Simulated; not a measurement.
Cu: several calculations on one system

### Relaxation

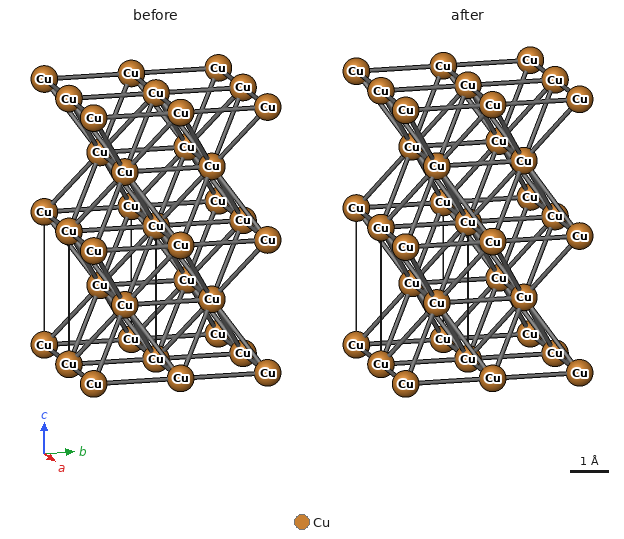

The structure of solid Cu (set up in I4/mmm) before (left) and after (right) a relaxation, at one scale.

A ball-and-stick model of the cell of the calculation, repeated 2 × 2 × 2 with one cell outlined, seen slightly off an axis.

Case: biaxial strain in the a-b plane of -4.0 %; c and atoms relaxed.

These are results of DFT r2SCAN, scalar-relativistic, plane waves, PAW, not measurements. (plane-wave cutoff 500 eV; k-point mesh 20 × 20 × 14; occupations gaussian; smearing width 0.1 eV; no spin polarisation; cell relaxed at fixed a, b, gamma; force threshold 0.008 eV/Å; at most 40 steps)

Describe what moved and what it gained.

The atoms keep their places relative to the cell (all moves are under 0.005 Å). The volume changes by +2.9 %, with a = b unchanged at 2.428 Å, c 3.663 → 3.769 Å (+2.9 %). Some distances before and after: Cu–Cu 2.510 → 2.549 Å. The space group stays I4/mmm (No. 139). After 5 accepted moves (7 points after the start) the energy has fallen by 6.8 meV per atom. All forces vanish by symmetry, so only the cell relaxes. Pressure: 11.14 GPa at the start and 5.59 GPa at the end. The SCF was repeated twice at an unchanged geometry on a basis and grid sized afresh for the cell, which shifted the energy by 0.2 meV per atom at most. The run took 7.8 min on 1 thread of Intel(R) Xeon(R) Processor @ 2.50GHz (Skylake/Cascade Lake) (shared host), peak memory 0.62 GiB.

### Relaxation

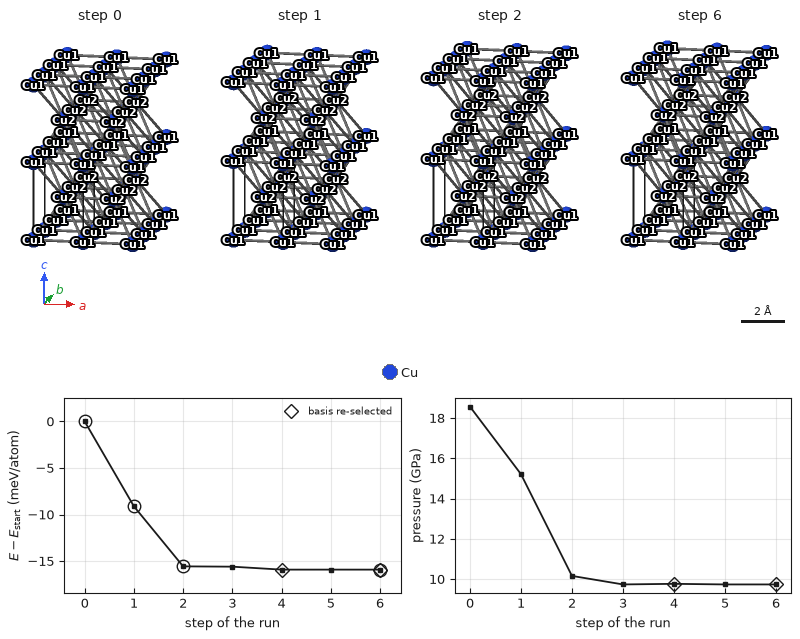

Frames of a relaxation of a crystal of Cu (set up in I4/mmm), marked on the history of the run. Style: ball-and-stick. Shown: the cell of the calculation, repeated 2 × 3 × 2 with one cell outlined, slightly off an axis.

Case: biaxial strain in the a-b plane of -6.0 %; c and atoms relaxed.

Theory: DFT r2SCAN, scalar-relativistic, plane waves, PAW.

The input:
```yaml
crystal:
  lattice:
    - [1.6810312496, 1.6810312496, 0.0]
    - [-1.6810312496, 1.6810312496, 0.0]
    - [0.0, 0.0, 3.7054220736]
  atoms:
    - { symbol: Cu, position: [0.0, 0.0, 0.0] }
    - { symbol: Cu, position: [0.5, 0.5, 0.5] }
basis:
  ecutwfc: 500
kpoints:
  mp_grid: { grid: [20, 20, 14] }
hamiltonian:
  xc: r2scan
scf:
  occupations: { method: gaussian, width: 0.1 }
output:
  forces: true
  stress: true
  eigenvalues: true
relax:
  adjacent_minimum: "off"
  f_tol: 0.008
  max_steps: 40
  cell: { stress_tol: 0.015, fix: [a, b, gamma] }
```

Run as
```bash
dft run input.yaml --threads 1 --pin off --max-ram 2560MiB --backend cpu --events-out ev --progress --plain --runs-dir out
```

> What happens along the run?

The atoms keep their places relative to the cell (all moves are under 0.005 Å). Cell: a = b unchanged at 2.377 Å, c 3.705 → 3.864 Å (+4.3 %). Volume +4.3 %. Some distances before and after: Cu1–Cu2 2.502 → 2.561 Å. The space group stays I4/mmm (No. 139). Over 4 accepted moves (6 points after the start) the energy falls by 15.9 meV per atom. All forces vanish by symmetry, so only the cell relaxes. The pressure goes from 18.57 to 9.74 GPa. The SCF was repeated twice at an unchanged geometry on a basis and grid sized afresh for the cell, which shifted the energy by 0.3 meV per atom at most. Cost: 6.6 min on 1 thread of Intel(R) Xeon(R) Processor @ 2.50GHz (Skylake/Cascade Lake), with other jobs on the host, peak memory 0.62 GiB. Energy changes below include the shifts from bases selected anew. From step 0 to 1: volume +1.5 %, energy −9.1 meV per atom. From step 1 to 2: volume +2.5 %, energy −6.4 meV per atom. From step 2 to 6: volume +0.2 %, energy −0.4 meV per atom.

### Series

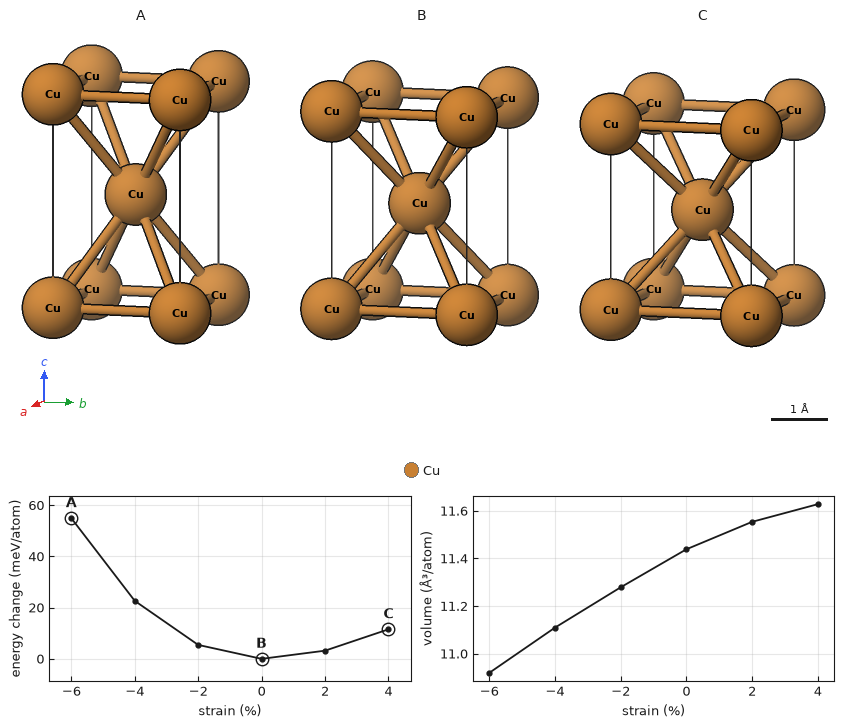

Members of a series of calculations on solid Cu (set up in Fm-3m), marked on the first curve. The picture is a ball-and-stick view of the cell of the calculation, seen slightly off an axis.

The calculation used an electronic-structure code, DFT r2SCAN, scalar-relativistic, plane waves, PAW. Settings: plane-wave cutoff 500 eV; k-point mesh 20 × 20 × 14; occupations gaussian; smearing width 0.1 eV; no spin polarisation.

> Describe the series.

Biaxial strain in the a–b plane, c and atoms relaxed. A (strain −6.0 %): energy change 54.9 meV/atom, volume 10.92 Å³ per atom. B (strain 0.0 %): energy change 0.0 meV/atom, volume 11.44 Å³ per atom. C (strain 4.0 %): energy change 11.5 meV/atom, volume 11.63 Å³ per atom. The rest compares A with C. The drawn cell changes as follows: a = b 2.377 → 2.630 Å (+10.6 %), c 3.864 → 3.362 Å (−13.0 %); the volume changes by +6.5 %. Near-neighbour distances before and after: Cu–Cu 2.377 → 2.630 Å, Cu–Cu 2.561 → 2.507 Å.
